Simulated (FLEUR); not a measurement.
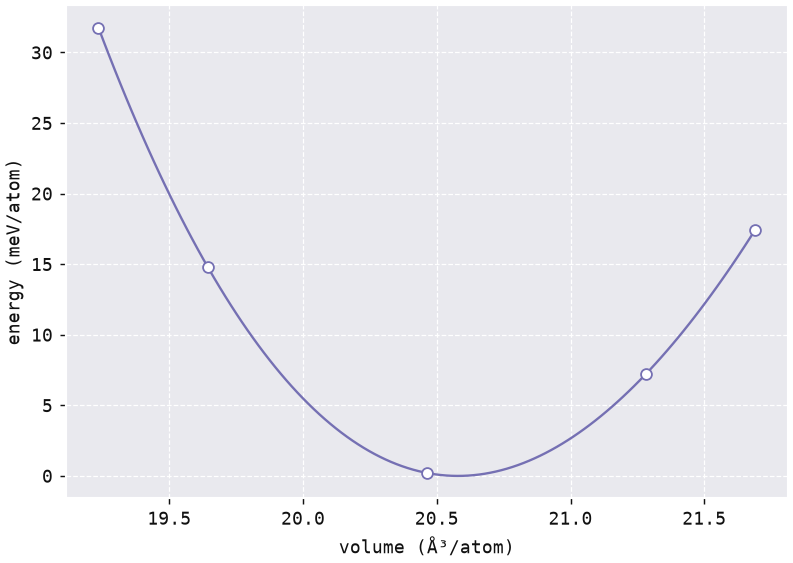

The plot gives the computed energy against volume for TiTe, space group P6_3/mmc (No. 194).

Structure:
```
Te Ti
1.0
     3.84200    0.00000    0.00000
    -1.92100    3.32727    0.00000
     0.00000    0.00000    6.40300
Te Ti
2 2
Cartesian
  1.9210 1.1091 4.8022
  0.0000 2.2182 1.6007
  0.0000 0.0000 3.2015
  0.0000 0.0000 0.0000
```

Calculation (FLEUR MaX-R8.1 (later development tree)): all-electron LAPW DFT, no spin polarisation; energies at scaled volumes of the given cell, shape and fractions fixed, counted from the fit's minimum, third-order Birch-Murnaghan fit. Level: LDA.

```csv
setting,value
k mesh,8×8×4
occupations,Fermi–Dirac
smearing width,0.05 eV
potentials,all electron
program settings,"basis FLAPW, kmax 4.34 1/bohr"
```

This calculation gives: equilibrium volume 20.58 Å³/atom and bulk modulus 102 GPa.

Now Te is replaced by Se on all its sites, which gives TiSe in the same structure. How do these quantities change?

The equilibrium volume falls from 20.58 to 16.51 Å³/atom (−20 %) and the bulk modulus rises from 102 to 133 GPa (+30 %).

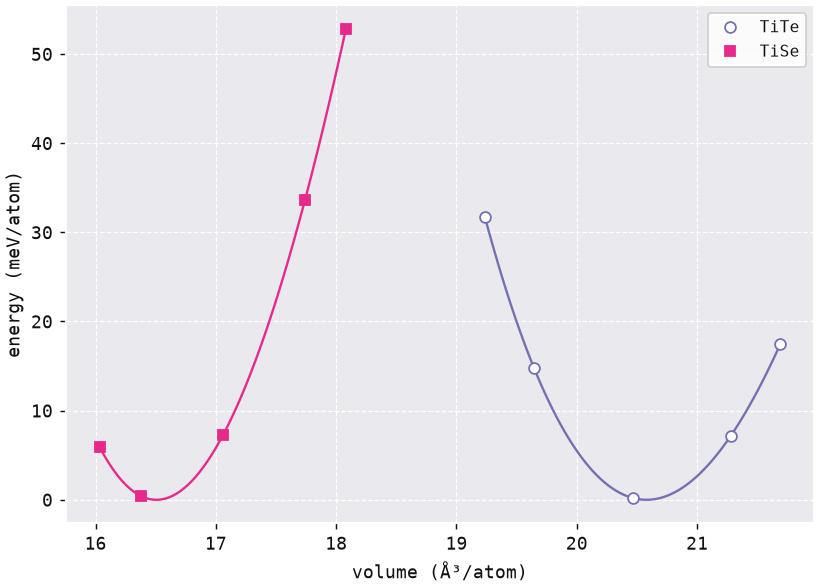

The two results together.

For both, limits of the calculation: the atomic fractions, and in a volume scan the shape, are frozen while scaling, which makes layered, chain and framework solids too stiff.

V0 and the bulk modulus come from third-order Birch–Murnaghan fits.
